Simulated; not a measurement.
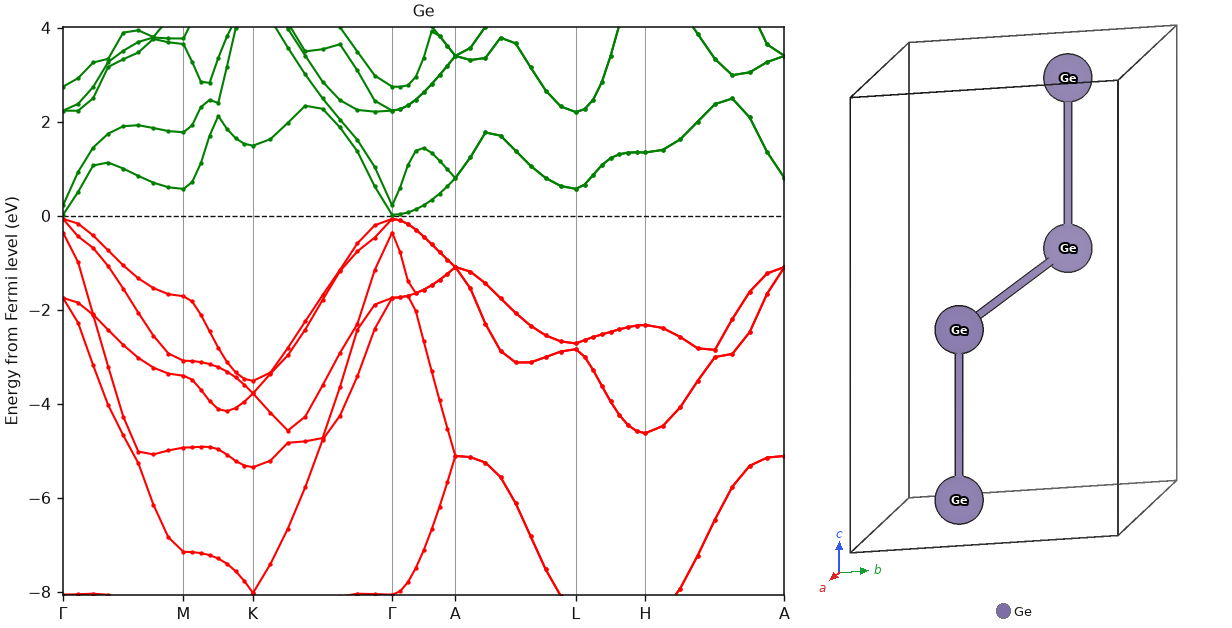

Band structure, beside the structure. Energies are counted from the Fermi level. The path runs straight from each named point to the next.

This input was run:

```yaml
crystal:
  lattice:
    - [3.9975858431, 0.0, 0.0]
    - [-1.9987929216, 3.462010894, 0.0]
    - [0.0, 0.0, 6.59937795]
  atoms:
    - { symbol: Ge, position: [0.3333333333, 0.6666666667, 0.93709875] }
    - { symbol: Ge, position: [0.6666666667, 0.3333333333, 0.43709875] }
    - { symbol: Ge, position: [0.3333333333, 0.6666666667, 0.56290125] }
    - { symbol: Ge, position: [0.6666666667, 0.3333333333, 0.06290125] }
kpoints:
  mp_grid: { grid: [8, 8, 4] }
  band_path:
    path:
      - [0.0, 0.0, 0.0]
      - [0.5, 0.0, 0.0]
      - [0.3333333333, 0.3333333333, 0.0]
      - [0.0, 0.0, 0.0]
      - [0.0, 0.0, 0.5]
      - [0.5, 0.0, 0.5]
      - [0.3333333333, 0.3333333333, 0.5]
      - [0.0, 0.0, 0.5]
    npoints: 8
scf:
  occupations: { method: fermi_dirac, width: 0.05 }
hamiltonian:
  xc: r2scan
  pseudopotentials: { kind: all_electron, lapw: { basis_error: 0.002 } }
output:
  forces: true
  stress: true
  eigenvalues: true
```

System: hexagonal-diamond (lonsdaleite-type) Ge, space group P6_3/mmc, 4 atoms in the cell.

r2SCAN, all-electron LAPW, no spin polarisation, no spin-orbit coupling, 8×8×4 k mesh, Fermi-Dirac smearing of 0.05 eV.

Q: Read off the fundamental gap and say whether it is direct.

A: A semiconductor. The gap along this path is 0.09 eV and direct: both edges lie at Γ. It is not wide against the smearing used.

Q: How many bands meet at the valence-band top?

A: Two bands meet at the valence-band top at Γ: it is doubly degenerate (spin aside).

Q: What are the direct gaps at L, Γ and H?

A: The direct gaps are 3.29 eV at L, 0.09 eV at Γ and 3.67 eV at H.

Spin-orbit coupling is left out, which matters for Ge. LDA, GGA and most meta-GGA functionals understate gaps. This isn't the form of Ge at room conditions, which is diamond.

Timing: a run of the r2SCAN band structure behind this (4 atoms in its input) took 26 s on 2 threads of Arm Neoverse V2, with a peak memory of 0.54 GiB. The command was `dft run input.yaml --threads 2 --pin off --max-ram 8192MiB --backend cpu --events-out ev --progress --plain --runs-dir out`. The host was shared with other jobs. The program was a development build.
